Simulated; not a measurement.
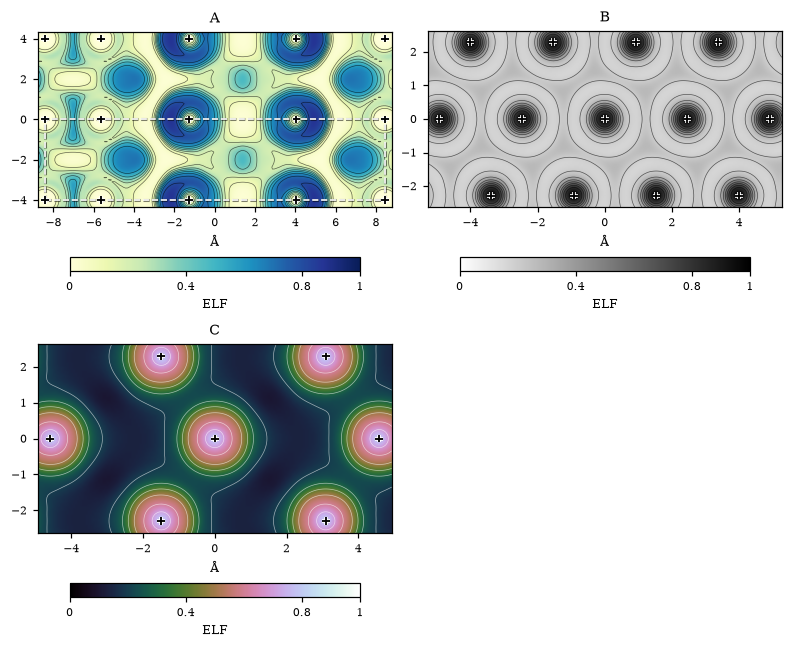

The ELF of 3 systems, each on a plane through atoms (crosses mark nuclei in the plane).

All numbers below come from an electronic-structure code, DFT PBEsol, scalar-relativistic, plane waves, PAW.

System 1: InSe, the (11̄0) plane of the conventional cell. Space group P-6m2; a cell that goes back to a database of computed crystals (as listed there, or changed since), not necessarily the ambient phase.

```
In Se
1.0
     4.00823    0.00000    0.00000
    -2.00412    3.47123    0.00000
     0.00000    0.00000   16.86692
In Se
4 4
Direct
  0.00000 0.00000 0.58231
  0.00000 0.00000 0.41769
  0.33333 0.66667 0.91770
  0.33333 0.66667 0.08230
  0.66667 0.33333 0.84194
  0.66667 0.33333 0.15806
  0.33333 0.66667 0.65805
  0.33333 0.66667 0.34195
```

System 2: Cu, the (11̄0) plane of the calculation cell. Space group I4/mmm; a cell that goes back to a database of computed crystals (as listed there, or changed since), not necessarily the ambient phase; computed without spin polarisation.

System 3: Au, the (100) plane of the conventional cell. Space group Cmcm; a cell that goes back to a database of computed crystals (as listed there, or changed since), not necessarily the ambient phase; not relaxed (largest force 0.4 eV/Å); computed pressure about 3 GPa in this cell.

```
Au
1.0
     0.00000    0.00000    3.24215
    -3.24215    3.24215    0.00000
    -3.24215   -3.24215    0.00000
Au
4
Direct
  0.00000 0.16276 0.75000
  0.50000 0.66276 0.75000
  0.00000 0.83724 0.25000
  0.50000 0.33724 0.25000
```

### Match each panel to its system.

Panel A is system 1, InSe: the plane holds In and Se. In–In (2.78 Å): the ELF reaches about 0.55 near the midpoint. Panel B is system 2, Cu: the plane holds Cu. Cu–Cu (2.46 Å): the ELF is about 0.20 at the midpoint (no localised pair shows between them). Panel C is system 3, Au: the plane holds Au. Au–Au (2.74 Å): the ELF is about 0.25 at the midpoint: no localised pair shows between them.

Wall times: PBEsol single point (2 runs, 2 to 8 atoms), 7.8 to 24 s each on 2 threads; PBEsol cell relaxation (8 atoms), 27 s on 4 threads. They ran on various AMD EPYC and Intel Xeon processors. Launch command of the longest: `dft run input.yaml --threads 4 --pin off --max-ram 10240MiB --backend cpu --events-out ev --progress --plain --runs-dir out`. The times give a sense of scale, and aren't a controlled comparison. The hosts were shared, and the program was a development build.
